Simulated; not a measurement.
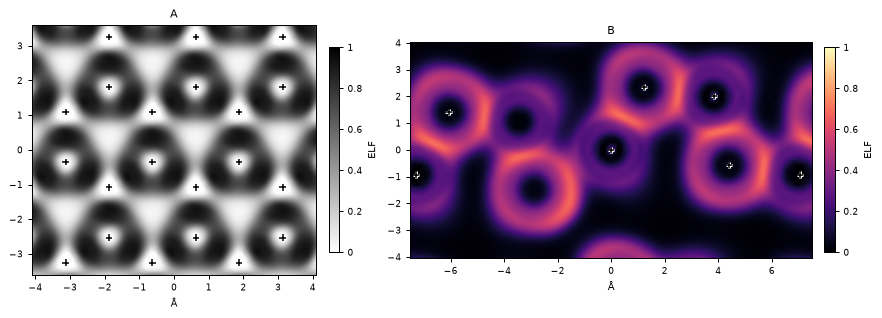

The ELF of 2 systems, each on a plane through atoms (crosses mark nuclei in the plane).

Level of theory: DFT PBEsol, scalar-relativistic, plane waves, PAW.

System 1: BN, the (001) plane of the conventional cell. Space group P-1; PAW files of the earlier set (soft_1).

```yaml
crystal:
  lattice:
    - [1.25189, 2.16833, 0.00000]
    - [2.50378, 0.00000, 0.00000]
    - [0.83459, 0.72278, -14.06819]
  atoms:
    - { symbol: B, position: [0.79167, 0.72917, 0.12500] }
    - { symbol: B, position: [0.62500, 0.64583, 0.62500] }
    - { symbol: B, position: [0.20833, 0.27083, 0.87500] }
    - { symbol: B, position: [0.37500, 0.35417, 0.37500] }
    - { symbol: N, position: [0.54167, 0.60417, 0.87500] }
    - { symbol: N, position: [0.70833, 0.68750, 0.37500] }
    - { symbol: N, position: [0.45833, 0.39583, 0.12500] }
    - { symbol: N, position: [0.29167, 0.31250, 0.62500] }
```

System 2: GaSb, the (11̄0) plane of the conventional cell. Space group P1; a cell that goes back to a database of computed crystals (as listed there, or changed since), not necessarily the ambient phase; not relaxed (largest force 0.8 eV/Å); PAW files of the earlier set (soft_1).

```xyz
8
Lattice="2.1527 3.7287 0.0000 4.3055 0.0000 0.0000 1.4352 1.2429 -14.2028" Properties=species:S:1:pos:R:3 pbc="T T T"
Ga    3.5879    2.4858   -1.3280
Ga    3.5879    2.4858   -8.4294
Ga    5.7407    3.7287   -4.8787
Ga    5.7407    3.7287  -11.9801
Sb    3.5879    2.4858  -12.8755
Sb    3.5879    2.4858   -5.7741
Sb    5.7407    3.7287   -2.2234
Sb    5.7407    3.7287   -9.3248
```

> Which map belongs to which system?

Panel A is system 1, BN: the plane holds B and N. B–N (1.45 Å): the ELF peaks at about 0.95 between the atoms; a shared but strongly polarised pair. Panel B is system 2, GaSb: the plane holds Ga and Sb. Ga–Sb (2.64 Å): the ELF peaks at about 0.70 between the atoms.

Timing: of two timed runs behind this (PBEsol single point; inputs of 8 atoms), the shorter took 21 s of wall time and the longer 2.5 min, on 2 to 4 threads of Arm Neoverse N1. Launch command of the longer: `dft run input.yaml --threads 4 --pin off --max-ram 8192MiB --backend cpu --events-out ev --progress --plain --runs-dir out`. The hosts were shared, so the times are rough. The program was a development build.
